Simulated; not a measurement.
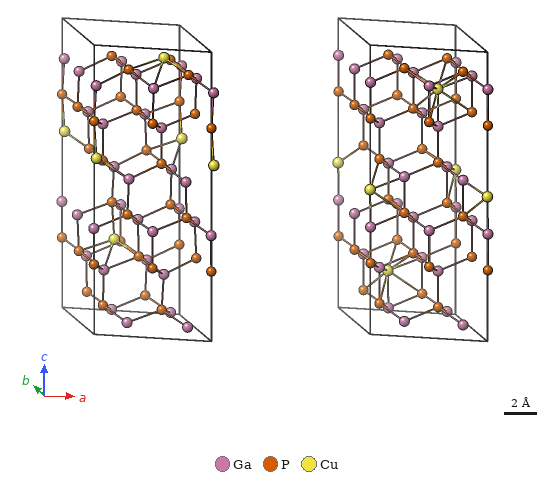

Two geometries of a defect cell of composition Ga8CuP8 (cell charge +1), drawn at one scale. One is the start of a relaxation, the other its converged end. A ball-and-stick model of the conventional cell (3 times the calculation's cell) (origin shifted), seen slightly off an axis. Lengths and directions refer to the drawn axes.

All numbers below come from DFT PBE, scalar-relativistic, plane waves, PAW. Set-up: plane-wave cutoff 420 eV; k-point mesh 2 × 2 × 2; occupations gaussian; smearing width 0.02 eV; no spin polarisation; atoms relaxed in a fixed cell; force threshold 0.02 eV/Å; at most 60 steps.

> Which one is relaxed?

The left one is the relaxed one. Case: Cu interstitial, charge +1, atoms relaxed. The Cu atom moves most: 2.11 Å along +c. By element the largest moves are Cu 2.11 Å, Ga 0.25 Å, P 0.23 Å. The cell doesn't change. Some distances before and after: Cu–P 4.692 → 2.419 Å, Cu–Ga 2.459 → 4.671 Å, Cu–P 2.774 → 4.603 Å, Cu–P 2.800 → 4.425 Å. New near contacts form: Cu–P (4.69 → 2.42 Å). Near contacts open: Cu–Ga (2.46 → 4.67 Å), Cu–P (2.77 → 4.60 Å). Bond angles that change, for instance: Ga–P–Cu 123.6° → 68.6°, P–Ga–Cu 178.1° → 123.6°, Ga–P–Cu 126.9° → 179.7°. Over 19 accepted moves (21 points after the start) the energy falls by 0.791 eV per cell of the calculation. The largest force component goes from 1 to 0.017 eV/Å. The line search rejected the trial steps at points 18, 20 of the run, counted from 0.

Limits of the set-up: the periodic images lie only 7.8 Å apart, so the values are limited by the cell's size; the cell is charged, on a uniform background, and energies carry no finite-size correction.

A run of the PBE relaxation behind this (17 atoms in its input) took 2.3 min on 4 threads of Arm Neoverse V1, with a peak memory of 1.2 GiB. Command: `dft run input.yaml --threads 4 --pin off --max-ram 8192MiB --backend cpu --events-out ev --progress --plain --runs-dir out`. The host was shared, and the program was a development build.
